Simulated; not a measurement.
Convergence test: the k-point mesh is varied and all else is held.
The run: Fe₃Co (P4/mmm, 4 atoms in the cell), by DFT PBEsol, scalar-relativistic, plane waves, PAW; cutoff 420 eV, Gaussian smearing of 0.1 eV, collinear spins.
ΔE is the free energy less its value at the densest setting, 14×14×18.
Dashed lines or grey bands mark the tolerance: 1 meV/atom.
Values: 1×1×1, 2×2×2, 2×2×4, 4×4×6, 6×6×6, 6×6×8, 6×6×10, 8×8×10, 8×8×12, 12×12×16 and 14×14×18.

How do the results converge (to 1 meV/atom)?

Answer. The free energy is within 1 meV/atom of the densest setting's value from 12×12×16 on. It is off by 33 meV/atom at 1×1×1, 400 meV/atom at 2×2×2, 6.9 meV/atom at 6×6×6 and 1.2 meV/atom at 8×8×12 (always above it). The system is metallic at this level, and the Fermi surface makes the k-point sum converge slowly and unevenly.

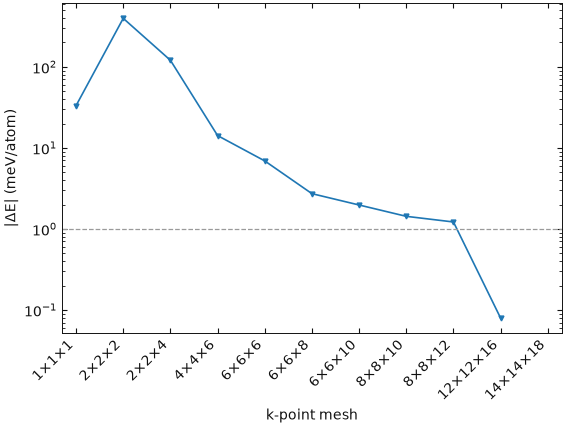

Time and hardware: 11 timed runs behind this (PBEsol single point; inputs of 4 atoms) took 4.9 s to 3.2 min of wall time each (median 33 s), on one thread of virtual AMD Turin (Zen 5). The hosts were shared, and the program was a development build.
